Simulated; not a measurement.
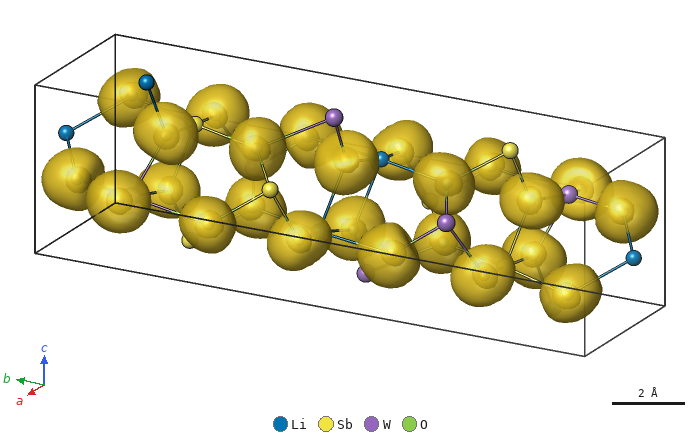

Figure 1: LiSbWO6. Isosurface of the ELF at 0.7 (yellow), seen at an oblique angle. Only the valence region is drawn (cores and ρ < 0.01 e/Å³ removed). Sticks mark near contacts.

Space group Pbcn; not relaxed (largest force 1.4 eV/Å); computed pressure about 2 GPa in this cell.

Level of theory: DFT, PBE, plane-wave PAW, default files, scalar-relativistic.

In a PAW calculation such maps are meaningful between the atoms, not at the nuclei.

Question: Identify the bonds, lone pairs and shells in this picture.

Answer: The ELF exceeds this value in 24 regions wrapped around O (the valence shell of each), counted in one cell of 36 atoms. Any copies at cell faces, edges or corners count once. Profiles from the grid: W–O (1.77 Å): the ELF peaks at about 0.75 in the valence shell of O, 0.5 Å from its nucleus, and drops to about 0.30 between the two atoms. Sb–O (1.97 Å): the ELF peaks at about 0.80 in the valence shell of O, 0.6 Å from its nucleus, and is about 0.30 at the midpoint.

The run behind this (36 atoms in its input) took 2.8 min (wall time) on one thread of Arm Neoverse V2. Command: `dft run input.yaml --threads 1 --pin off --max-ram 3072MiB --backend cpu --events-out ev --progress --plain --runs-dir out`. The host was shared, and the program was a development build.
